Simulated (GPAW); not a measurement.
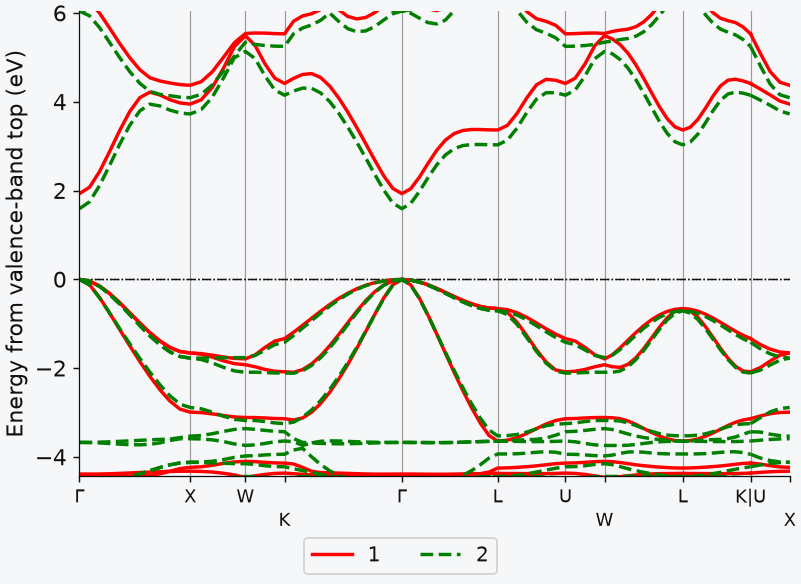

Band structures of zincblende AgI, space group F-43m, 2 atoms in the primitive cell (cubic a = 6.473 Å), by two methods on the same cell. Each is counted from its own valence-band top.

Which curve is which? The methods: PBEsol+U (3 eV), PBEsol+U (6 eV).

Answer. 1 is PBEsol+U (6 eV); 2 is PBEsol+U (3 eV). PBEsol+U (6 eV) gives a gap of 1.93 eV along the path and PBEsol+U (3 eV) gives a gap of 1.59 eV along the path.

Settings. PBEsol+U (6 eV): Ag d U = 6 eV, PAW data sets generated in the run's folder for this functional, no spin polarisation, no spin-orbit coupling, 7×7×7 k mesh, 600 eV cutoff, Fermi-Dirac smearing of 0.05 eV (GPAW). PBEsol+U (3 eV): Ag d U = 3 eV, PAW data sets generated in the run's folder for this functional, no spin polarisation, no spin-orbit coupling, 7×7×7 k mesh, 600 eV cutoff, Fermi-Dirac smearing of 0.05 eV (GPAW).

Spin-orbit coupling is left out, which matters for I.

Run times: of two timed runs behind this (PBEsol+U band structure; inputs of 2 atoms), the shorter needed 90 s of wall time and the longer 1.8 min, on one thread of Intel Xeon Platinum 8375C (Ice Lake). The hosts were shared, so the times are rough.
